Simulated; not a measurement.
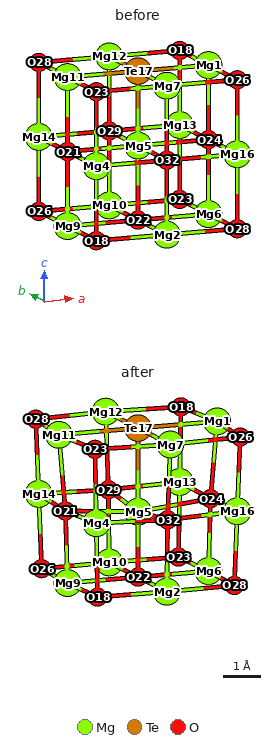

The structure of a defect cell of composition Mg₁₆TeO₁₅ before (top) and after (bottom) a relaxation, at one scale.

A ball-and-stick model of the atoms within 4.2 Å of the atom that moves most (axes of the conventional cell (2 times the calculation's cell) (origin shifted)), seen slightly off an axis. Lengths and directions refer to the drawn axes.

Level of theory: DFT PBEsol, scalar-relativistic, plane waves, PAW.

The input:
```yaml
crystal:
  lattice:
    - [4.2140464123, 4.2140464123, 4.2140464123]
    - [-4.2140464123, -4.2140464123, 4.2140464123]
    - [4.2140464123, -4.2140464123, -4.2140464123]
  atoms:
    - { symbol: Mg, position: [0.75, 0.25, 0.0] }
    - { symbol: Mg, position: [0.0, 0.0, 0.0] }
    - { symbol: Mg, position: [0.75, 0.5, 0.75] }
    - { symbol: Mg, position: [0.0, 0.25, 0.75] }
    - { symbol: Mg, position: [0.25, 0.0, 0.75] }
    - { symbol: Mg, position: [0.25, 0.75, 0.0] }
    - { symbol: Mg, position: [0.5, 0.5, 0.0] }
    - { symbol: Mg, position: [0.75, 0.0, 0.25] }
    - { symbol: Mg, position: [0.75, 0.75, 0.5] }
    - { symbol: Mg, position: [0.0, 0.5, 0.5] }
    - { symbol: Mg, position: [0.25, 0.25, 0.5] }
    - { symbol: Mg, position: [0.5, 0.0, 0.5] }
    - { symbol: Mg, position: [0.5, 0.75, 0.75] }
    - { symbol: Mg, position: [0.0, 0.75, 0.25] }
    - { symbol: Mg, position: [0.25, 0.5, 0.25] }
    - { symbol: Mg, position: [0.5, 0.25, 0.25] }
    - { symbol: Te, position: [0.5, 0.25, 0.75] }
    - { symbol: O, position: [0.75, 0.0, 0.75] }
    - { symbol: O, position: [0.5, 0.5, 0.5] }
    - { symbol: O, position: [0.75, 0.25, 0.5] }
    - { symbol: O, position: [0.0, 0.0, 0.5] }
    - { symbol: O, position: [0.0, 0.75, 0.75] }
    - { symbol: O, position: [0.25, 0.5, 0.75] }
    - { symbol: O, position: [0.5, 0.0, 0.0] }
    - { symbol: O, position: [0.5, 0.75, 0.25] }
    - { symbol: O, position: [0.75, 0.5, 0.25] }
    - { symbol: O, position: [0.0, 0.25, 0.25] }
    - { symbol: O, position: [0.25, 0.0, 0.25] }
    - { symbol: O, position: [0.25, 0.75, 0.5] }
    - { symbol: O, position: [0.75, 0.75, 0.0] }
    - { symbol: O, position: [0.0, 0.5, 0.0] }
    - { symbol: O, position: [0.25, 0.25, 0.0] }
  host:
    lattice:
      - [0.0, 2.1070232062, 2.1070232062]
      - [2.1070232062, 0.0, 2.1070232062]
      - [2.1070232062, 2.1070232062, 0.0]
    atoms:
      - { symbol: Mg, position: [0.0, 0.0, 0.0] }
      - { symbol: O, position: [0.5, 0.5, 0.5] }
basis:
  ecutwfc: 420
  xc_grid: 2
kpoints:
  mp_grid: { grid: [2, 2, 2], shift: [0.5, 0.5, 0.5] }
hamiltonian:
  xc: pbesol
scf:
  occupations: { method: gaussian, width: 0.02 }
output:
  forces: true
  stress: false
  eigenvalues: true
  charged_corrections: { defect_position: [0.5, 0.25, 0.75] }
  write_density: true
  write_potential: true
  elf: true
  volumetric_format: npy
relax:
  adjacent_minimum: "off"
  f_tol: 0.03
  max_steps: 40
```

Launched with:
```bash
dft run input.yaml --threads 8 --pin off --max-ram 16384MiB --backend cpu --events-out ev --progress --plain --runs-dir out
```

**What changed between the two?**

The largest moves, 0.26 Å, are those of Mg1, Mg3, Mg5, Mg7, Mg11 and Mg12. Mg5 goes along −c. Largest moves by element: Mg 0.26 Å, O 0.09 Å. Te stays in place. The cell stays as it was. Among the contacts that change: Mg11–Te17 2.107 → 2.365 Å, Mg5–O22 2.107 → 1.849 Å, Mg2–Mg5 2.980 → 2.803 Å, Mg11–O21 2.107 → 2.178 Å. Among the angles between lasting bonds that change: O21–Mg5–O24 180.0° → 169.7°, O21–Mg5–O22 90.0° → 95.2°, Te17–Mg5–O21 90.0° → 84.8°. After 3 accepted moves (4 points after the start) the energy has fallen by 6.971 eV per cell of the calculation. Largest force component: 9 eV/Å at the start, 0.00091 eV/Å at the end. 1 step only repeated the SCF at the same geometry.

Limits of the set-up: the periodic images lie only 7.3 Å apart, so the values are limited by the cell's size.

Timing: the PBEsol relaxation behind this (32 atoms in its input) took 7.9 s (wall time) on 8 threads of Arm Neoverse V1, with a peak memory of 0.8 GiB. The machine was shared, so the time is rough. The program was a development build.
